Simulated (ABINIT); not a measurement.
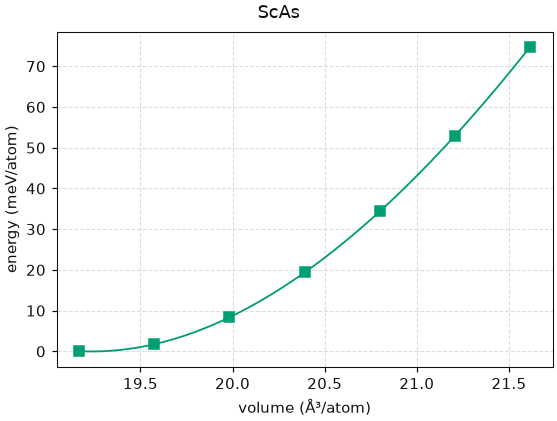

The picture above shows the energy against volume for ScAs, space group Fm-3m (No. 225).

Starting cell:
```xyz
2
Lattice="0.0000 2.7320 2.7320 2.7320 0.0000 2.7320 2.7320 2.7320 0.0000" Properties=species:S:1:pos:R:3 pbc="T T T"
As    2.7320    2.7320    2.7320
Sc    0.0000    0.0000    0.0000
```

Calculation (ABINIT 10.8.3): plane-wave DFT, no spin polarisation; energies at scaled volumes of the given cell, shape and fractions fixed, counted from the fit's minimum, third-order Birch-Murnaghan fit. Level: LDA.

- k mesh: 8×8×8
- occupations: Fermi–Dirac
- smearing width: 0.05 eV
- potentials: JTH PAW LDA v2.0 sp
- wave cutoff: 408.2 eV
- program settings: ecut fine grid 816.342 eV

From this curve and the settings, what does the calculation give for the pressure at the same points?

The pressure falls from 0.27 GPa at volume 19.17 Å³/atom to −9.21 GPa at 21.61 Å³/atom, and changes sign near 19.22 Å³/atom.

| volume (Å³/atom) | pressure (GPa) |
| --- | --- |
| 19.17 | 0.27 |
| 19.58 | −1.74 |
| 19.98 | −3.56 |
| 20.39 | −5.20 |
| 20.80 | −6.68 |
| 21.21 | −8.01 |
| 21.61 | −9.21 |

Keep in mind: the fit and the printed pressures don't fully agree, or the minimum lies near the end of the range; pressures at fixed basis lie under the slope of the energies.

The LDA equation of state behind this (2 atoms in its input) needed 61 s (wall time) on one thread of Intel Xeon Platinum 8259CL (Skylake/Cascade Lake). Launch command: `abinit run.abi > log 2>&1`. The host was shared, so the time is rough.
